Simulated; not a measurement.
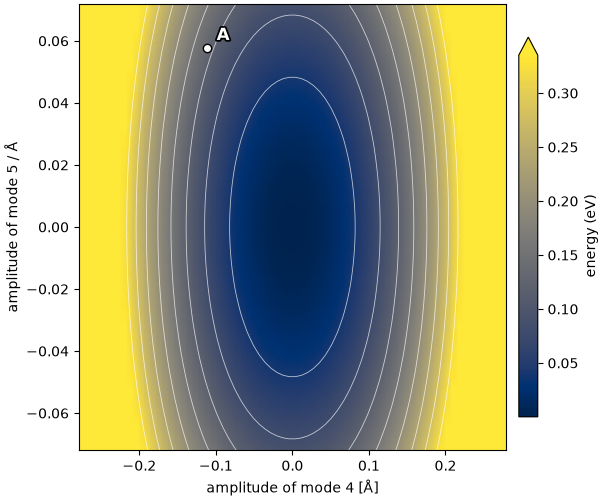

SiO₂ (P4_2/mnm, No. 136; 6 atoms in the cell). 
- The energy is mapped over two normal modes frozen in (zone-centre modes of the 6-atom cell of this scan).
- First axis: amplitude of mode 4 (222 cm⁻¹), largest displacement. Second axis: amplitude of mode 5 (369 cm⁻¹), largest displacement.
- Nothing is relaxed (the cell and all other modes fixed).
- The grid has 11 × 11 points; 36 points were computed and 85 follow by symmetry.
- Points are written as (first, second).
- All energies are given in eV per cell relative to the lowest grid point.
- Method: DFT PBE, scalar-relativistic, plane waves, PAW. Settings: cutoff 520 eV, k-mesh 6×6×8 in the order of the run's cell vectors, gaussian smearing 0.05 eV, no spin polarisation.

Drawn: a smooth colour map with a few white contour lines, one colour for all values above the top of the scale, the point A. Between grid points the surface is interpolated.

### Is A at rest? If not, where is it pushed?

A, at (−0.112 Å, 0.058 Å), is not a stationary point. The computed force is 1.4 eV for each Å towards larger values of the first coordinate and 1.9 eV for each Å towards smaller values of the second coordinate.

PAW datasets: the set soft_1.

The run behind this (6 atoms in its input) took 3 min of wall time on 2 threads of AMD EPYC 7R43 (Zen 3). Command: `dft run input.yaml --threads 2 --pin off --max-ram 4096MiB --backend cpu --events-out ev --progress --plain --runs-dir out`. The host was shared, so the time is rough. The program was a development build.
